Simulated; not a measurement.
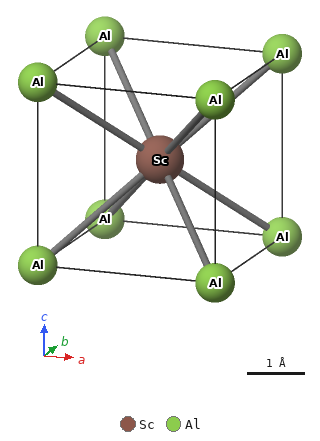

Normal modes of a crystal of ScAl, at the zone centre. The picture is a ball-and-stick view of the cell of the calculation, seen slightly off an axis.

These are results of DFT PBE, scalar-relativistic, plane waves, PAW, not measurements.

The input:
```yaml
crystal:
  lattice:
    - [3.3828145084, 0.0, 0.0]
    - [0.0, 3.3828145084, 0.0]
    - [0.0, 0.0, 3.3828145084]
  atoms:
    - { symbol: Sc, position: [0.5, 0.5, 0.5] }
    - { symbol: Al, position: [0.0, 0.0, 0.0] }
basis:
  ecutwfc: 420
kpoints:
  mp_grid: { grid: [16, 16, 16] }
hamiltonian:
  xc: pbe
scf:
  occupations: { method: fermi_dirac, width: 0.15 }
output:
  eigenvalues: true
phonons:
  method: dfpt
  eigenvectors: true
  qmesh: [4, 4, 4]
  temperatures: { t_max: 1000, t_step: 100 }
  qpath:
    path:
      - [[0.0, 0.0, 0.0], [0.0, 0.5, 0.0], [0.5, 0.5, 0.0], [0.0, 0.0, 0.0], [0.5, 0.5, 0.5], [0.0, 0.5, 0.0]]
      - [[0.5, 0.5, 0.5], [0.5, 0.5, 0.0]]
    npoints: 8
```

Run as
```bash
dft run input.yaml --threads 1 --pin off --max-ram 2560MiB --backend cpu --events-out ev --progress --plain --runs-dir out
```

The frequencies depend somewhat on the k-mesh and the smearing.

Question: Which optical modes does it have, at what frequencies, and is it stable there?

Answer: The calculation's cell holds 2 atoms, so there are 3 optical modes, in 1 level. The optical modes span T₁u. No level is unstable.

```json
{"level": "1", "symmetry": "T₁u", "frequency (cm⁻¹)": "278", "activity": "infrared-active"}
```

In this calculation the crystal has no gap, so free carriers would screen its infrared response.

The modes drawn as arrows (one member of each degenerate set):

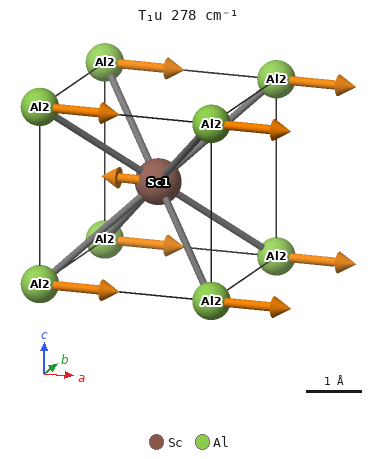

Time and hardware: the PBE phonon run behind this took 29 min of wall time on one thread of Arm Neoverse V2, with a peak memory of 2 GiB. The host was shared, and the program was a development build.
